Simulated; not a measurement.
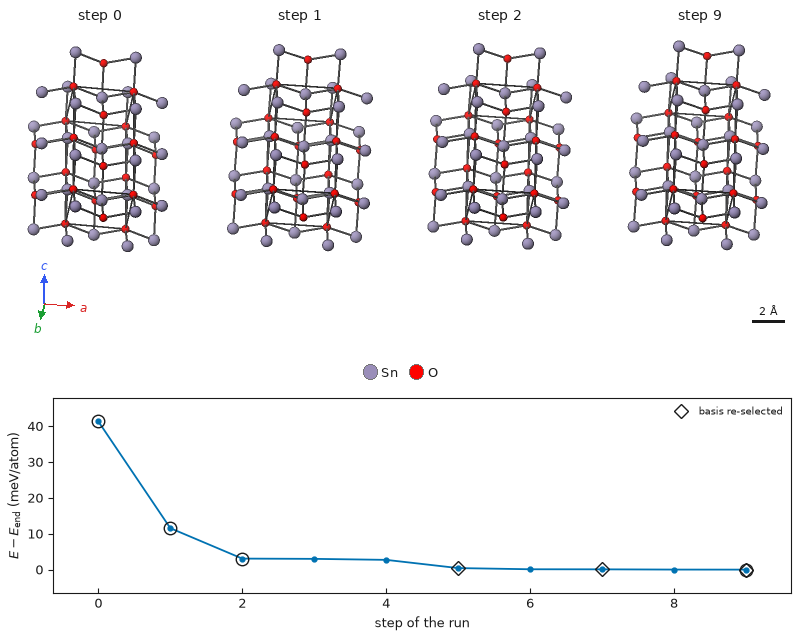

Frames of a relaxation of a crystal of SnO (set up in P1), marked on the history of the run. A ball-and-stick model of the cell of the calculation, seen from a free direction.

Case: cell sheared at random, sigma 0.03, atoms nudged by 0.01 Å; relaxed back.

Method: DFT PBE+D3(BJ), scalar-relativistic, plane waves, PAW.

The input:
```yaml
crystal:
  lattice:
    - [-3.8634578854, 0.0864380586, -0.0162802906]
    - [-0.0202050851, 0.0658273961, -5.0217436022]
    - [0.1728761173, -7.2031006598, 0.1060811308]
  atoms:
    - { symbol: Sn, position: [0.999455466, 0.7573241278, 0.2504879119] }
    - { symbol: Sn, position: [1.0018003518, 0.7537890518, 0.7502974979] }
    - { symbol: Sn, position: [0.500347383, 0.2391287259, 0.4999204545] }
    - { symbol: Sn, position: [0.5025490997, 0.2430016087, 0.9990489821] }
    - { symbol: O, position: [-0.0024955095, 1.0014056774, -0.0014926931] }
    - { symbol: O, position: [0.0025078228, 1.0036872073, 0.5017471144] }
    - { symbol: O, position: [0.4961859329, 0.9988162436, 0.2509294195] }
    - { symbol: O, position: [0.4996494534, 1.0028473574, 0.7490613129] }
basis:
  ecutwfc: 420
kpoints:
  mp_grid: { grid: [10, 8, 6] }
hamiltonian:
  xc: pbe
  dispersion: d3bj
scf:
  occupations: { method: gaussian, width: 0.15 }
output:
  forces: true
  stress: true
  eigenvalues: true
relax:
  adjacent_minimum: "off"
  f_tol: 0.01
  max_steps: 80
  cell: { stress_tol: 0.1 }
```

Run as
```bash
dft run input.yaml --threads 2 --pin off --max-ram 5120MiB --backend cpu --events-out ev --progress --plain --runs-dir out
```

What happens along the run?

Answer. The energy falls by 41.3 meV per atom in 6 accepted moves (9 points after the start). Largest force component: 0.63 eV/Å at the start, 0.00097 eV/Å at the end. The pressure goes from 2.06 to 0.00 GPa. The SCF was repeated 3 times at an unchanged geometry on a basis and grid sized afresh for the cell, which shifted the energy by 2.3 meV per atom at most. O8 moves most relative to the cell: 0.023 Å roughly along [0 −3 1]. By element the largest moves are O 0.023 Å, Sn 0.021 Å. Cell: a 3.864 → 3.854 Å (−0.3 %), b 5.022 → 4.759 Å (−5.2 %), c 7.206 → 7.639 Å (+6.0 %), α 91.6° → 90.0°, β 92.7° → 90.0°, γ 89.5° → 90.0°. Volume +0.3 %. Near-neighbour distances that change, for instance: Sn3–O7 2.134 → 2.238 Å, Sn4–O8 2.139 → 2.238 Å, Sn2–O5 2.150 → 2.238 Å, Sn1–O6 2.164 → 2.238 Å. Bond angles that change, for instance: O5–Sn2–O6 110.2° → 117.1°, Sn1–O6–Sn2 110.6° → 117.1°, O6–Sn2–O8 68.9° → 74.5°. Within 0.06 Å the space group is P-1 at the start and P4/nmm at the end; at a tighter tolerance it can be lower. Energy changes below include the shifts from bases selected anew. From step 0 to 1: Sn2 moves most (0.06 Å), volume +3.3 %, energy −29.7 meV per atom. From step 1 to 2: Sn3 moves most (0.05 Å), volume −3.5 %, energy −8.5 meV per atom. From step 2 to 9: O atoms move most (0.03 Å), volume +0.7 %, energy −3.1 meV per atom.

Timing: the PBE+D3(BJ) cell relaxation behind this (8 atoms in its input) needed 4.8 min (wall time) on 2 threads of AMD EPYC 9R45 (Zen 5), with a peak memory of 1.3 GiB. The host was shared, so the time is rough. The program was a development build.
